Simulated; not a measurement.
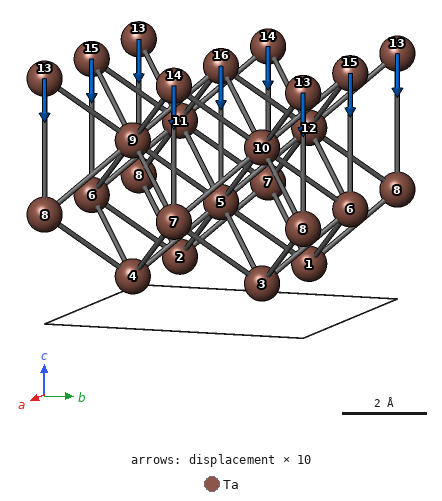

A constrained relaxation of a slab of composition Ta (cut from the Im-3m phase). The starting structure is drawn; blue arrows show the displacements, magnified 10 times.

Style: ball-and-stick. Shown: the cell of the calculation, outlined in the plane, without the vacuum, slightly off an axis.

Case: clean slab, lower planes held. The slab is the (1 0 0) face of Ta. 8 atoms are held fixed.

Theory: DFT PBE+D3(BJ), scalar-relativistic, plane waves, PAW.

Input
```yaml
crystal:
  lattice:
    - [6.5698933887, 0.0, 0.0]
    - [0.0, 6.5698933887, 0.0]
    - [0.0, 0.0, 20.9274200415]
  atoms:
    - { symbol: Ta, position: [0.25, 0.75, 0.3822735905] }
    - { symbol: Ta, position: [0.25, 0.25, 0.3822735905] }
    - { symbol: Ta, position: [0.75, 0.75, 0.3822735905] }
    - { symbol: Ta, position: [0.75, 0.25, 0.3822735905] }
    - { symbol: Ta, position: [0.5, 0.5, 0.4607578635] }
    - { symbol: Ta, position: [0.5, 0.0, 0.4607578635] }
    - { symbol: Ta, position: [0.0, 0.5, 0.4607578635] }
    - { symbol: Ta, position: [0.0, 0.0, 0.4607578635] }
    - { symbol: Ta, position: [0.75, 0.25, 0.5392421365] }
    - { symbol: Ta, position: [0.75, 0.75, 0.5392421365] }
    - { symbol: Ta, position: [0.25, 0.25, 0.5392421365] }
    - { symbol: Ta, position: [0.25, 0.75, 0.5392421365] }
    - { symbol: Ta, position: [0.0, 0.0, 0.6177264095] }
    - { symbol: Ta, position: [0.0, 0.5, 0.6177264095] }
    - { symbol: Ta, position: [0.5, 0.0, 0.6177264095] }
    - { symbol: Ta, position: [0.5, 0.5, 0.6177264095] }
basis:
  ecutwfc: 420
kpoints:
  mp_grid: { grid: [3, 3, 1] }
hamiltonian:
  xc: pbe
  dispersion: d3bj
scf:
  occupations: { method: gaussian, width: 0.1 }
output:
  forces: true
  eigenvalues: true
  write_density: true
  write_potential: true
  elf: true
  volumetric_format: npy
relax:
  adjacent_minimum: "off"
  f_tol: 0.03
  max_steps: 70
  constraints: [{ sites: [0, 1, 2, 3, 4, 5, 6, 7] }]
efield:
  axis: 3
  dipole_correction: true
  ramp_width: 0.04
```

Run as
```bash
dft run input.yaml --threads 4 --pin off --max-ram 10240MiB --backend cpu --events-out ev --progress --plain --runs-dir out
```

Question: What did the optimiser do to the structure, and how much energy did it gain?

Answer: The largest moves, 0.11 Å, are those of Ta13, Ta14, Ta15 and Ta16. Ta13 goes along the normal (−c). The cell stays as it was. Near-neighbour distances that change, for instance: Ta5–Ta16 3.285 → 3.177 Å, Ta10–Ta13 2.845 → 2.785 Å. Bond angles that change, for instance: Ta9–Ta16–Ta12 109.5° → 113.0°. The energy falls by 0.144 eV per cell of the calculation in 4 geometry steps. Largest force component left free by the constraints: 0.67 eV/Å at the start, 0.0007 eV/Å at the end.

A run of the PBE+D3(BJ) relaxation behind this (16 atoms in its input) needed 50 s of wall time on 4 threads of Intel Xeon Platinum 8488C (Sapphire Rapids), with a peak memory of 1.7 GiB. The host was shared, so the time is rough. The program was a development build.
